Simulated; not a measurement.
```xyz
6
Lattice="2.8577 0.0000 0.0000 -1.4289 2.4749 0.0000 0.0000 0.0000 26.6667" Properties=species:S:1:pos:R:3 pbc="T T T"
Al    1.4289    0.8250    7.5000
Al    0.0000    1.6499    9.8333
Al    0.0000    0.0000   12.1667
Al    1.4289    0.8250   14.5000
Al    0.0000    1.6499   16.8333
Al    0.0000    0.0000   19.1667
```

Method: DFT PBE, scalar-relativistic, plane waves, PAW.

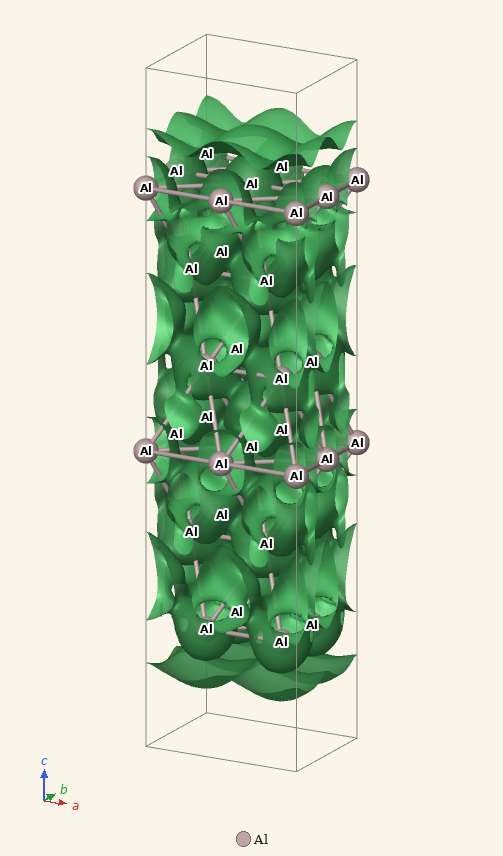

Al (slab). Isosurface of the ELF at 0.55 (green), seen slightly off an axis. Only the valence region is drawn (cores and ρ < 0.01 e/Å³ removed). Sticks mark near contacts.

In a PAW calculation such maps are meaningful between the atoms, not at the nuclei.

Where are the electrons localised?

Answer. The ELF exceeds this value in sheets that run through the cell in two directions, counted in one cell of 6 atoms. Counts are for one cell; the picture repeats the cell along the surface. There are no localised bonds or lone pairs at this value.

Values along the shortest contacts:
Al–Al (2.86 Å): the ELF peaks at about 0.65 between the atoms.

Does the calculation make it a metal, or give it a gap?

Answer. It has no gap at the Fermi level in this calculation.

Run time: a run of the PBE single point behind this (6 atoms in its input) needed 6.2 s on one thread of AMD EPYC 7R13 (Zen 3). Command: `dft run input.yaml --threads 1 --pin off --max-ram 2560MiB --backend cpu --events-out ev --progress --plain --runs-dir out`. The host was shared with other jobs. The program was a development build.
